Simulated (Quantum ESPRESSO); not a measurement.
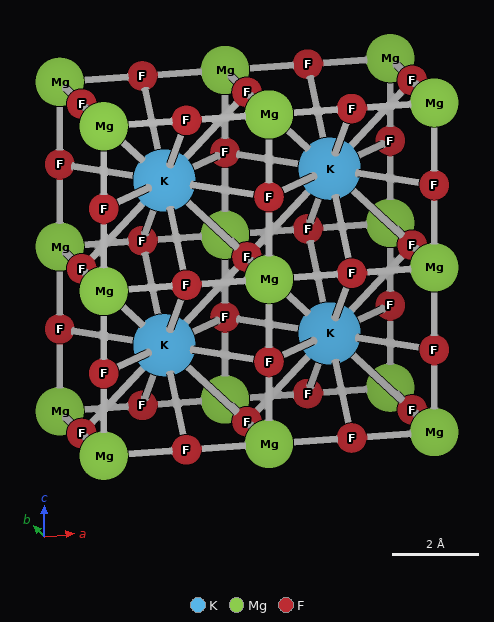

The structure as given in the input (ball-and-stick view of the cell of the calculation, repeated 2 × 1 × 2, seen slightly off an axis). An atom can appear more than once, as a periodic image.

Run report: KMgF3, band-structure run (part 1 of 2)

System: KMgF3 (Pm-3m, 5 atoms in the cell).
Method: Kohn-Sham DFT of a periodic cell, LDA, GBRV 1.5 LDA, no spin polarisation (Quantum ESPRESSO 7.5).

The structure derives from an entry of the Crystallography Open Database.

## The program's output
```
This program is part of the open-source Quantum ESPRESSO suite
     for quantum simulation of materials; please cite
         "P. Giannozzi et al., J. Phys.:Condens. Matter 21 395502 (2009);
         "P. Giannozzi et al., J. Phys.:Condens. Matter 29 465901 (2017);
         "P. Giannozzi et al., J. Chem. Phys. 152 154105 (2020);
          URL
     in publications or presentations arising from this work. More details at

     Message from routine setup:
     using ibrav=0 with symmetry is DISCOURAGED, use correct ibrav instead

     K-points division:     npool     =       2
     Subspace diagonalization in iterative solution of the eigenvalue problem:
     a serial algorithm will be used

     G-vector sticks info
     --------------------
     sticks:   dense  smooth     PW     G-vecs:    dense   smooth      PW
     Sum        1617     805    241                49317    17365    2897

     Using Slab Decomposition

     bravais-lattice index     =            0
     lattice parameter (alat)  =       7.5323  a.u.
     unit-cell volume          =     427.3422 (a.u.)^3
     number of atoms/cell      =            5
     number of atomic types    =            3
     number of electrons       =        40.00
     number of Kohn-Sham states=           28
     kinetic-energy cutoff     =      45.0000  Ry
     charge density cutoff     =     360.0000  Ry
     scf convergence threshold =      1.0E-09
     mixing beta               =       0.5000
     number of iterations used =            8  plain     mixing
     Exchange-correlation=  SLA  PZ   NOGX NOGC
                           (   1   1   0   0   0   0   0)

     celldm(1)=   7.532259  celldm(2)=   0.000000  celldm(3)=   0.000000
     celldm(4)=   0.000000  celldm(5)=   0.000000  celldm(6)=   0.000000

     crystal axes: (cart. coord. in units of alat)
               a(1) = (   1.000000   0.000000   0.000000 )
               a(2) = (   0.000000   1.000000   0.000000 )
               a(3) = (   0.000000   0.000000   1.000000 )

     reciprocal axes: (cart. coord. in units 2 pi/alat)
               b(1) = (  1.000000  0.000000  0.000000 )
               b(2) = (  0.000000  1.000000  0.000000 )
               b(3) = (  0.000000  0.000000  1.000000 )

     PseudoPot. # 1 for K  read from file:
     k_lda_v1.4.uspp.F.UPF
     Pseudo is Ultrasoft + core correction, Zval =  9.0
     Generated by new atomic code, or converted to UPF format
     Using radial grid of  841 points,  6 beta functions with:
                l(1) =   0
                l(2) =   0
                l(3) =   1
                l(4) =   1
                l(5) =   2
                l(6) =   2
     Q(r) pseudized with  6 coefficients,  rinner =    1.500   1.500   1.500
                                                       1.500   1.500

     PseudoPot. # 2 for Mg read from file:
     mg_lda_v1.4.uspp.F.UPF
     Pseudo is Ultrasoft, Zval = 10.0
     Generated by new atomic code, or converted to UPF format
     Using radial grid of  821 points,  7 beta functions with:
                l(1) =   0
                l(2) =   0
                l(3) =   0
                l(4) =   1
                l(5) =   1
                l(6) =   2
                l(7) =   2
     Q(r) pseudized with  8 coefficients,  rinner =    1.200   1.200   1.200
                                                       1.200   1.200

     PseudoPot. # 3 for F  read from file:
     f_lda_v1.4.uspp.F.UPF
     Pseudo is Ultrasoft, Zval =  7.0
     Generated by new atomic code, or converted to UPF format
     Using radial grid of  799 points,  4 beta functions with:
                l(1) =   0
                l(2) =   0
                l(3) =   1
                l(4) =   1
     Q(r) pseudized with  8 coefficients,  rinner =    0.950   0.950   0.950

     atomic species   valence    mass     pseudopotential
     K                 9.00    39.09830     K ( 1.00)
     Mg               10.00    24.30500     Mg( 1.00)
     F                 7.00    18.99840     F ( 1.00)

     48 Sym. Ops., with inversion, found

   Cartesian axes

     site n.     atom                  positions (alat units)
         1        K      tau(   1) = (   0.5000000   0.5000000   0.5000000  )
         2        Mg     tau(   2) = (   0.0000000   0.0000000   0.0000000  )
         3        F      tau(   3) = (   0.0000000   0.0000000   0.5000000  )
         4        F      tau(   4) = (   0.0000000   0.5000000   0.0000000  )
         5        F      tau(   5) = (   0.5000000   0.0000000   0.0000000  )

     number of k points=    20  Fermi-Dirac smearing, width (Ry)=  0.0037
                       cart. coord. in units 2pi/alat
        k(    1) = (   0.0000000   0.0000000   0.0000000), wk =   0.0058309
        k(    2) = (   0.0000000   0.0000000   0.1428571), wk =   0.0349854
        k(    3) = (   0.0000000   0.0000000   0.2857143), wk =   0.0349854
        k(    4) = (   0.0000000   0.0000000   0.4285714), wk =   0.0349854
        k(    5) = (   0.0000000   0.1428571   0.1428571), wk =   0.0699708
        k(    6) = (   0.0000000   0.1428571   0.2857143), wk =   0.1399417
        k(    7) = (   0.0000000   0.1428571   0.4285714), wk =   0.1399417
        k(    8) = (   0.0000000   0.2857143   0.2857143), wk =   0.0699708
        k(    9) = (   0.0000000   0.2857143   0.4285714), wk =   0.1399417
        k(   10) = (   0.0000000   0.4285714   0.4285714), wk =   0.0699708
        k(   11) = (   0.1428571   0.1428571   0.1428571), wk =   0.0466472
        k(   12) = (   0.1428571   0.1428571   0.2857143), wk =   0.1399417
        k(   13) = (   0.1428571   0.1428571   0.4285714), wk =   0.1399417
        k(   14) = (   0.1428571   0.2857143   0.2857143), wk =   0.1399417
        k(   15) = (   0.1428571   0.2857143   0.4285714), wk =   0.2798834
        k(   16) = (   0.1428571   0.4285714   0.4285714), wk =   0.1399417
        k(   17) = (   0.2857143   0.2857143   0.2857143), wk =   0.0466472
        k(   18) = (   0.2857143   0.2857143   0.4285714), wk =   0.1399417
        k(   19) = (   0.2857143   0.4285714   0.4285714), wk =   0.1399417
        k(   20) = (   0.4285714   0.4285714   0.4285714), wk =   0.0466472

     Dense  grid:    49317 G-vectors     FFT dimensions: (  45,  45,  45)

     Smooth grid:    17365 G-vectors     FFT dimensions: (  36,  36,  36)

     Initial potential from superposition of free atoms

     starting charge      39.1970, renormalised to      40.0000
     Starting wfcs are   25 randomized atomic wfcs +    3 random wfcs

     Self-consistent Calculation

     iteration #  1     ecut=    45.00 Ry     beta= 0.50
     Davidson diagonalization with overlap
     ethr =  1.00E-02,  avg # of iterations =  7.0

     Threshold (ethr) on eigenvalues was too large:
     Diagonalizing with lowered threshold

     Davidson diagonalization with overlap
     ethr =  6.88E-04,  avg # of iterations =  1.5

     total energy              =    -328.39751988 Ry
     estimated scf accuracy    <       0.27151319 Ry

     iteration #  2     ecut=    45.00 Ry     beta= 0.50
     Davidson diagonalization with overlap
     ethr =  6.79E-04,  avg # of iterations =  3.6

     total energy              =    -328.45058805 Ry
     estimated scf accuracy    <       0.04345407 Ry

     iteration #  3     ecut=    45.00 Ry     beta= 0.50
     Davidson diagonalization with overlap
     ethr =  1.09E-04,  avg # of iterations =  5.5

     total energy              =    -328.45619324 Ry
     estimated scf accuracy    <       0.00426654 Ry

     iteration #  4     ecut=    45.00 Ry     beta= 0.50
     Davidson diagonalization with overlap
     ethr =  1.07E-05,  avg # of iterations =  5.0

     total energy              =    -328.45646919 Ry
     estimated scf accuracy    <       0.00027491 Ry

     iteration #  5     ecut=    45.00 Ry     beta= 0.50
     Davidson diagonalization with overlap
     ethr =  6.87E-07,  avg # of iterations =  4.5

     total energy              =    -328.45649531 Ry
     estimated scf accuracy    <       0.00001068 Ry

     iteration #  6     ecut=    45.00 Ry     beta= 0.50
     Davidson diagonalization with overlap
     ethr =  2.67E-08,  avg # of iterations =  2.4

     total energy              =    -328.45649865 Ry
     estimated scf accuracy    <       0.00000081 Ry

     iteration #  7     ecut=    45.00 Ry     beta= 0.50
     Davidson diagonalization with overlap
     ethr =  2.04E-09,  avg # of iterations =  3.4

     total energy              =    -328.45649877 Ry
     estimated scf accuracy    <       0.00000013 Ry

     iteration #  8     ecut=    45.00 Ry     beta= 0.50
     Davidson diagonalization with overlap
     ethr =  3.23E-10,  avg # of iterations =  2.5

     End of self-consistent calculation

          k = 0.0000 0.0000 0.0000 (  2109 PWs)   bands (ev):

   -67.5349 -34.9890 -34.9890 -34.9890 -22.8514 -17.3864 -16.6957 -16.6957
    -6.5497  -6.5497  -6.5497  -0.1063  -0.1063  -0.1063   1.7126   1.7126
     1.7126   2.0311   2.0311   2.0311   9.3128  12.1567  12.1567  14.3869
    14.3869  14.3869  15.9502  18.8543

          k = 0.0000 0.0000 0.1429 (  2164 PWs)   bands (ev):

   -67.5349 -34.9905 -34.9890 -34.9890 -22.8454 -17.3622 -16.7222 -16.6939
    -6.5461  -6.5382  -6.5382  -0.0938  -0.0838  -0.0838   1.6609   1.6684
     1.6684   1.8259   1.9892   1.9892   9.6785  12.3467  12.3761  14.4872
    14.4977  14.4977  15.9604  18.8266

          k = 0.0000 0.0000 0.2857 (  2176 PWs)   bands (ev):

   -67.5349 -34.9936 -34.9889 -34.9889 -22.8318 -17.3006 -16.7890 -16.6899
    -6.5372  -6.5116  -6.5116  -0.0305  -0.0305  -0.0296   1.3597   1.5482
     1.5664   1.5664   1.8967   1.8967  10.6113  12.7933  12.8198  14.7441
    14.7512  14.7512  15.9334  18.5392

          k = 0.0000 0.0000 0.4286 (  2160 PWs)   bands (ev):

   -67.5348 -34.9961 -34.9888 -34.9888 -22.8209 -17.2388 -16.8549 -16.6866
    -6.5299  -6.4900  -6.4900   0.0156   0.0156   0.0999   0.9321   1.4610
     1.4825   1.4825   1.8231   1.8231  11.7539  12.7385  13.1763  14.9585
    14.9585  14.9946  16.3205  17.7468

          k = 0.0000 0.1429 0.1429 (  2173 PWs)   bands (ev):

   -67.5349 -34.9904 -34.9904 -34.9890 -22.8397 -17.3369 -16.7332 -16.7066
    -6.5630  -6.5269  -6.5171  -0.2491  -0.0558   0.1099   1.4493   1.6262
     1.6672   1.7407   1.9408   2.0066  10.0093  12.5291  12.5874  14.5174
    14.5649  14.6517  15.9879  18.3340

          k = 0.0000 0.1429 0.2857 (  2176 PWs)   bands (ev):

   -67.5348 -34.9936 -34.9903 -34.9889 -22.8269 -17.2723 -16.7929 -16.7080
    -6.5656  -6.5054  -6.5011  -0.3264   0.0119   0.3058   1.0750   1.4540
     1.5280   1.7453   1.8324   1.9478  10.8725  12.9326  13.0534  14.6997
    14.7053  14.8955  16.0132  17.9392

          k = 0.0000 0.1429 0.4286 (  2164 PWs)   bands (ev):

   -67.5348 -34.9961 -34.9903 -34.9888 -22.8166 -17.2061 -16.8588 -16.7055
    -6.5523  -6.5117  -6.4800  -0.3194   0.0720   0.4555   0.7395   1.3190
     1.4456   1.7447   1.7572   1.8481  11.9663  12.8969  13.3678  14.8475
    14.9338  15.0337  16.3526  17.6722

          k = 0.0000 0.2857 0.2857 (  2179 PWs)   bands (ev):

   -67.5348 -34.9935 -34.9935 -34.9888 -22.8159 -17.1988 -16.8158 -16.7445
    -6.5961  -6.5250  -6.4771  -0.5271   0.1189   0.6159   0.6669   1.4131
     1.4394   1.6795   1.7134   2.0762  11.5750  13.2342  13.6349  14.5591
    14.7887  15.0388  16.2099  17.2239

          k = 0.0000 0.2857 0.4286 (  2172 PWs)   bands (ev):

   -67.5348 -34.9960 -34.9934 -34.9887 -22.8070 -17.1191 -16.8681 -16.7607
    -6.5977  -6.5636  -6.4575  -0.6140   0.2216   0.3976   0.8250   1.3631
     1.3671   1.5465   1.6588   2.1322  12.4933  13.2551  13.9202  14.6406
    14.9400  15.0567  16.4340  17.0987

          k = 0.0000 0.4286 0.4286 (  2180 PWs)   bands (ev):

   -67.5347 -34.9959 -34.9959 -34.9887 -22.7992 -17.0130 -16.8802 -16.8367
    -6.6258  -6.6119  -6.4394  -0.7779   0.1862   0.3827   1.0975   1.2966
     1.3479   1.4238   1.5194   2.2903  12.9638  13.6020  14.5132  14.5379
    14.9837  15.0342  16.5002  16.5767

          k = 0.1429 0.1429 0.1429 (  2160 PWs)   bands (ev):
```

The LDA band structure behind this (5 atoms in its input) needed 56 s of wall time on 2 MPI ranks of Intel Xeon Platinum 8259CL (Skylake/Cascade Lake). The host was shared with other jobs.
